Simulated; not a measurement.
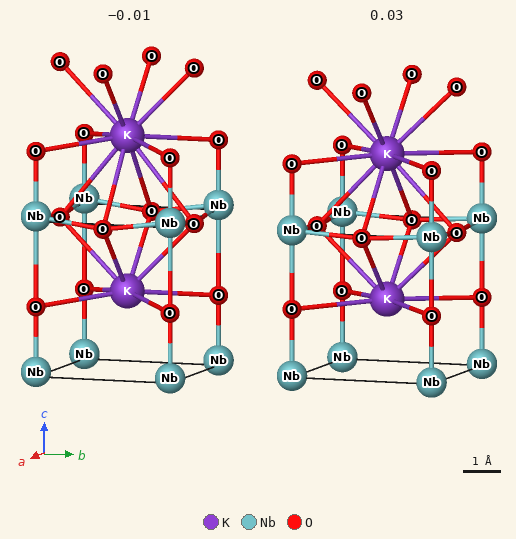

A crystal of KNbO3 (set up in P4mm), under biaxial strain in the a–b plane (c and atoms relaxed), with energies (extrapolated to zero smearing) counted from the relaxed crystal, which is the row at zero. The picture shows the first and the last member. The picture is a ball-and-stick view of the cell of the calculation, repeated 1 × 1 × 2 with one cell outlined, seen slightly off an axis.

Computed with an electronic-structure code: DFT PBE, scalar-relativistic, plane waves, PAW. Set-up: plane-wave cutoff 420 eV; k-point mesh 8 × 8 × 6; occupations gaussian; smearing width 0.02 eV; no spin polarisation; force threshold 0.008 eV/Å.

| strain | energy (meV/atom) | a (Å) | c (Å) | band gap (eV) |
| --- | --- | --- | --- | --- |
| −0.01 | 1.91 | 3.953 | 4.348 | 1.65 |
| 0.0 | 0.00 | 3.993 | 4.221 | 1.59 |
| 0.01 | 2.49 | 4.033 | 4.155 | 1.54 |
| 0.02 | ? | ? | ? | ? |
| 0.03 | 22.53 | 4.113 | 4.069 | 1.43 |

Fill in the missing row.

Answer. A parabola through three neighbouring rows (0.0, 0.01, 0.03) gives, with Lagrange weights, (−0.3333)(0.00) + (1.0000)(2.49) + (0.3333)(22.53) = 10.00 meV/atom. The calculation gives 10.01 meV/atom (a = 4.073 Å, c = 4.106 Å). The estimate is 0.01 meV/atom too low. For the gap a parabola through the rows 0.0, 0.01, 0.03 gives 1.49 eV, and the calculation 1.49 eV (semilocal gaps, lower than measured ones as a rule). From the first member to the last: Nb–O 2.530 → 2.210 Å, K–O 3.089 → 2.948 Å, K–O 2.810 → 2.911 Å.

The whole series:

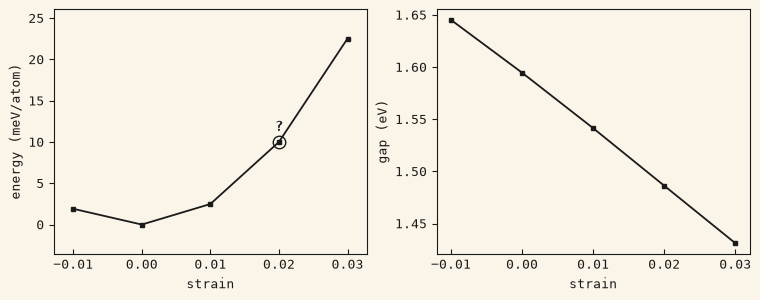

Wall-clock times with 5 atoms in the input, where recorded: PBE single point, 9.8 s; PBE cell relaxation (4 runs), 1.9 to 2.6 min each. They ran on one thread of Arm Neoverse V2. Launch command: `dft run input.yaml --threads 1 --pin off --max-ram 2560MiB --backend cpu --events-out ev --progress --plain --runs-dir out`. Each time covers all that its run computed. The hosts were shared, so the times are rough. The program was a development build.
